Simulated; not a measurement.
BaZnAsF: band-structure calculation (part 2 of 2)

The same run, continued: BaZnAsF (P4/nmm, 8 atoms in the cell); DFT, HSE06, plane waves, PAW, no spin polarisation; cutoff 420 eV, 4×4×2 k-mesh, fixed occupations. The structure derives from a Materials Project entry. The geometry comes from this level: r2SCAN.

Geometry of the input (Å; fractional positions):
```
4.2350  0.0000  0.0000
0.0000  4.2350  0.0000
0.0000  0.0000  9.5566
Ba 0.0000  0.5000  0.8365
Ba 0.5000  0.0000  0.1635
Zn 0.5000  0.5000  0.5000
Zn 0.0000  0.0000  0.5000
As 0.0000  0.5000  0.3455
As 0.5000  0.0000  0.6545
F  0.5000  0.5000  0.0000
F  0.0000  0.0000  0.0000
```

### Output, continued
```
--- Per-component energies (eV) ---
  E_band       = -705.737257
  E_kinetic    = 1224.551552
  E_local      = -10183.663637  (includes V_loc(G=0)·N_el)
  E_nonlocal   = 150.807485
  E_hartree    = 4801.274803
  E_xc         = -746.573845
  E_vxc        = -594.731317  (∫ρ·V_xc dr)
  E_exx        = -297.210130  (= α·E_x^exact, valence–valence)
  E_paw        = -18084.322573  (= ΣΔE_a)
  E_vpaw       = -310.832589  (= ΣTr[D̂ρ^β])
  E_aug_tail   = 0.003440  (compensation charges beyond the density's cutoff)
  E_ewald      = -6752.060432
  E_core_change = -0.596004  (= ΣΔE_core)
  E_smearing   = -0.000000  (= −TS)
  E_closure    = 0.000000  (closes the sum)
  Σ components = -29887.789341   (vs F -29887.789341, Δ=0.00e0)
--- Forces (eV/Å), atoms counted from 1 ---
  atom   1  Ba     0.00000000     0.00000000     0.01391953
  atom   2  Ba    -0.00000000     0.00000000    -0.01391953
  atom   3  Zn     0.00000000     0.00000000    -0.00000000
  atom   4  Zn    -0.00000000     0.00000000    -0.00000000
  atom   5  As     0.00000000     0.00000000    -0.12650923
  atom   6  As    -0.00000000     0.00000000     0.12650923
  atom   7  F     -0.00000000     0.00000000     0.00000000
  atom   8  F      0.00000000     0.00000000    -0.00000000
  max |Σ_I F_I| component: 2.78e-17 eV/Å
--- Stress (GPa, compression-positive) ---
        0.715062       0.000000       0.000000
        0.000000       0.715062      -0.000000
        0.000000      -0.000000       0.560460
  P = ⅓ Tr σ = 0.6635 GPa (6.635 kbar)
--- Band table (eV; the first three rows and the last of 12) ---
  k-point 0: bands = ["-29.1923", "-29.1921", "-29.1889", "-29.1889", "-29.1885", "-29.1885", "-29.1881", "-29.1879", "-29.1802", "-29.1802", "-20.8819", "-20.6045", "-17.6057", "-17.6054", "-4.9868", "-4.9460", "-4.9196", "-4.9196", "-4.6432", "-4.6432", "-3.3314", "-2.4789", "-0.4576", "-0.3496", "-0.3496", "-0.3183", "-0.0631", "-0.0631", "-0.0116", "0.0097", "0.0815", "0.2583", "1.9594", "2.0136", "2.0136", "2.1043", "2.8124", "2.8124", "4.5090", "6.4761", "6.4761", "8.0874", "8.7778", "8.7778", "9.7961", "10.8586", "11.5465", "11.7511", "13.1274", "13.9485"]
  k-point 1: bands = ["-29.1923", "-29.1921", "-29.1889", "-29.1889", "-29.1885", "-29.1885", "-29.1881", "-29.1879", "-29.1802", "-29.1802", "-20.8818", "-20.6047", "-17.6057", "-17.6054", "-5.1189", "-4.9199", "-4.9199", "-4.7868", "-4.6429", "-4.6429", "-3.3783", "-2.4564", "-0.4576", "-0.3511", "-0.3511", "-0.3227", "-0.0631", "-0.0631", "0.0094", "0.0148", "0.0815", "0.2583", "1.9600", "1.9951", "2.0201", "2.0201", "2.8081", "2.8081", "4.7041", "6.4770", "6.4770", "7.8172", "8.7689", "8.7689", "9.9051", "10.9971", "11.2722", "12.1842", "13.1939", "14.0056"]
  k-point 2: bands = ["-29.1920", "-29.1919", "-29.1889", "-29.1889", "-29.1887", "-29.1886", "-29.1881", "-29.1880", "-29.1802", "-29.1801", "-20.8011", "-20.5999", "-17.6576", "-17.6515", "-5.1820", "-5.1387", "-4.8484", "-4.8242", "-4.6682", "-4.6506", "-3.1302", "-2.4396", "-0.3911", "-0.2946", "-0.2896", "-0.2301", "-0.1925", "-0.1069", "-0.0238", "0.0225", "0.1215", "0.2494", "2.1002", "2.1003", "2.1023", "2.2561", "2.6524", "2.7624", "4.5073", "4.6183", "6.8943", "7.3478", "8.1187", "8.5487", "10.8008", "11.9256", "12.1355", "12.9483", "13.5440", "13.6319"]
  k-point 11: bands = ["-29.1913", "-29.1913", "-29.1892", "-29.1892", "-29.1886", "-29.1886", "-29.1882", "-29.1882", "-29.1799", "-29.1799", "-20.5632", "-20.5632", "-17.8092", "-17.8092", "-5.1768", "-5.1768", "-5.0208", "-5.0208", "-4.7546", "-4.7546", "-2.4981", "-2.4981", "-0.3791", "-0.3791", "-0.1343", "-0.1343", "-0.0298", "-0.0298", "-0.0068", "-0.0068", "0.2208", "0.2208", "2.0276", "2.0276", "2.6167", "2.6167", "2.8050", "2.8050", "3.7224", "3.7224", "6.0990", "6.0990", "6.1155", "6.1155", "11.9047", "11.9047", "12.5579", "12.5579", "14.1741", "14.1741"]
```

### File bands.tsv
```
# k_distance	band_0	band_1	band_2	band_3	band_4	band_5	band_6	band_7	band_8	band_9	band_10	band_11	band_12	band_13	band_14	band_15	band_16	band_17	band_18	band_19	band_20	band_21	band_22	band_23	band_24	band_25	band_26	band_27	band_28	band_29	band_30	band_31	band_32	band_33	band_34	band_35	band_36	band_37	band_38	band_39	band_40	band_41	band_42	band_43	band_44	band_45	band_46	band_47	band_48	band_49
# fermi_ev = 8.777845
# lock_threshold_ev = 1e-6
# [0, 0, 0] at k_distance = 0.000000
# [0, 0.5, 0] at k_distance = 0.741824
# [0.5, 0.5, 0] at k_distance = 1.483648
# [0, 0, 0.5] at k_distance = 2.583044
# [0, 0.5, 0.5] at k_distance = 3.324867
# [0.5, 0.5, 0.5] at k_distance = 4.066691
# levels_relative_to = fermi_ev
# free_energy_ev = -29887.789341
# largest_residual_norms_ev = 7.082e-4 7.216e-4 6.224e-4 6.273e-4 5.201e-4 5.237e-4 4.406e-4 4.603e-4 4.600e-4 4.708e-4 1.490e-4 1.138e-4 8.495e-4 9.116e-4 3.578e-4 3.665e-4 3.394e-4 2.796e-4 2.655e-4 3.083e-4 7.635e-4 7.996e-4 2.052e-3 2.315e-3 1.381e-3 2.603e-3 2.218e-3 2.233e-3 2.427e-3 3.301e-3 1.420e-3 1.935e-3 1.398e-3 1.025e-3 9.289e-4 9.357e-4 8.916e-4 1.089e-3 1.093e-3 9.772e-4 1.444e-3 1.424e-3 9.253e-4 1.689e-3 1.447e-3 1.706e-3 1.383e-3 1.684e-3 1.919e-3 2.042e-3
0.000000	-37.970104	-37.969930	-37.966766	-37.966766	-37.966371	-37.966371	-37.965981	-37.965738	-37.958080	-37.958070	-29.659780	-29.382365	-26.383550	-26.383256	-13.764631	-13.723881	-13.697467	-13.697467	-13.421074	-13.421074	-12.109238	-11.256700	-9.235447	-9.127452	-9.127452	-9.096119	-8.840959	-8.840959	-8.789481	-8.768192	-8.696347	-8.519573	-6.818473	-6.764212	-6.764212	-6.673498	-5.965444	-5.965444	-4.268860	-2.301764	-2.301764	-0.690466	0.000000	0.000000	1.018211	2.080737	2.768666	2.973263	4.349515	5.170653
0.741824	-37.969569	-37.969569	-37.966752	-37.966752	-37.966595	-37.966595	-37.965931	-37.965931	-37.957898	-37.957898	-29.434239	-29.434239	-26.483019	-26.483019	-13.988712	-13.988712	-13.660433	-13.660433	-13.495035	-13.495035	-11.385089	-11.385089	-9.007444	-9.007444	-8.941933	-8.941933	-8.911799	-8.911799	-8.881011	-8.881011	-8.666713	-8.666713	-6.557774	-6.557774	-6.438987	-6.438987	-6.222131	-6.222131	-4.954555	-4.954555	-1.214994	-1.214994	-0.966318	-0.966318	2.605806	2.605806	3.531480	3.531480	4.536254	4.536254
1.483648	-37.969107	-37.969107	-37.967021	-37.967021	-37.966435	-37.966435	-37.966094	-37.966094	-37.957723	-37.957723	-29.341050	-29.341050	-26.587073	-26.587073	-13.949624	-13.949624	-13.797917	-13.797917	-13.538873	-13.538873	-11.277493	-11.277493	-9.156508	-9.156508	-8.912268	-8.912268	-8.804713	-8.804713	-8.784629	-8.784629	-8.575318	-8.575318	-6.706854	-6.706854	-6.132735	-6.132735	-5.972948	-5.972948	-5.108488	-5.108488	-2.700460	-2.700460	-2.648040	-2.648040	2.917120	2.917120	3.702581	3.702581	6.229710	6.229710
2.583044	-37.970100	-37.969922	-37.966752	-37.966752	-37.966365	-37.966365	-37.965977	-37.965741	-37.958080	-37.958069	-29.659667	-29.382498	-26.383500	-26.383251	-13.896787	-13.697711	-13.697711	-13.564636	-13.420732	-13.420732	-12.156162	-11.234199	-9.235443	-9.128988	-9.128988	-9.100543	-8.840904	-8.840904	-8.768482	-8.763039	-8.696339	-8.519567	-6.817863	-6.782758	-6.757742	-6.757742	-5.969721	-5.969721	-4.073775	-2.300796	-2.300796	-0.960621	-0.008986	-0.008986	1.127258	2.219299	2.494338	3.406397	4.416047	5.227761
3.324867	-37.969566	-37.969566	-37.966747	-37.966747	-37.966590	-37.966590	-37.965928	-37.965928	-37.957897	-37.957897	-29.434238	-29.434238	-26.483017	-26.483017	-13.986006	-13.986006	-13.664339	-13.664339	-13.495029	-13.495029	-11.381675	-11.381675	-9.007249	-9.007249	-8.941462	-8.941462	-8.911743	-8.911743	-8.880699	-8.880699	-8.663238	-8.663238	-6.558091	-6.558091	-6.439938	-6.439938	-6.263048	-6.263048	-4.924357	-4.924357	-1.181198	-1.181198	-0.958787	-0.958787	2.693232	2.693232	3.539421	3.539421	4.465244	4.465244
4.066691	-37.969104	-37.969104	-37.967025	-37.967025	-37.966432	-37.966432	-37.966092	-37.966092	-37.957735	-37.957735	-29.341051	-29.341051	-26.587074	-26.587074	-13.954610	-13.954610	-13.798634	-13.798634	-13.532467	-13.532467	-11.275908	-11.275908	-9.156915	-9.156915	-8.912193	-8.912193	-8.807609	-8.807609	-8.784647	-8.784647	-8.557086	-8.557086	-6.750231	-6.750231	-6.161169	-6.161169	-5.972874	-5.972874	-5.055485	-5.055485	-2.678813	-2.678813	-2.662298	-2.662298	3.126896	3.126896	3.780038	3.780038	5.396247	5.396247
```

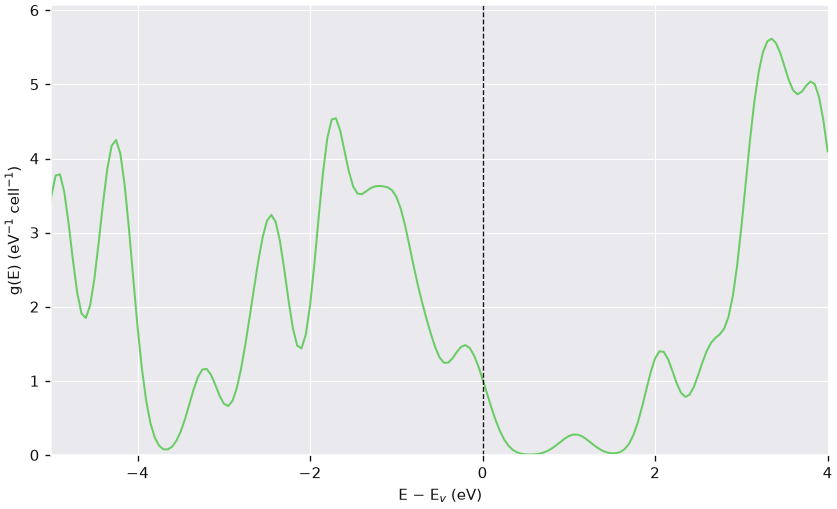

*Density of states (the curve is built from the levels of the k mesh with Gaussians 0.4 eV wide, which also blur the band edges), with energies from the valence-band top.*

There is a gap of 1.02 eV on the k-point mesh. Small ripples come from the finite k-point mesh.

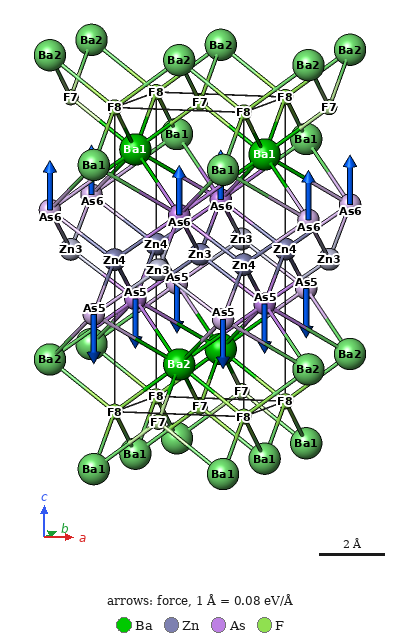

*Forces on the atoms as blue arrows (ball-and-stick view of the cell of the calculation, seen slightly off an axis; neighbours outside the cell are drawn fainter; atoms are numbered from 1 in the order of the input).*

The largest act on As5, As6 (0.13 eV/Å). The geometry is not a stationary point of this energy.

### Summary

```csv
quantity,value
outcome,converged
space group (tolerance 0.01 Å),P4/nmm (129)
electrons treated,88
free energy,−29887.7893 eV
Fermi energy,8.778 eV
gap on the k-point mesh,1.02 eV
pressure,0.66 GPa
largest force (length of the vector),0.127 eV/Å
wall time,81 s (CPU time 4.7 min)
peak memory,3.1 GiB
```

### Notes

Warnings of the run: the exchange loop's threshold is looser than advised for the stress; the SCF threshold is looser than advised for the printed stress.

Hardware used: 4 threads of Intel Xeon Platinum 8488C (Sapphire Rapids). The host was shared with other jobs. The program was a development build.
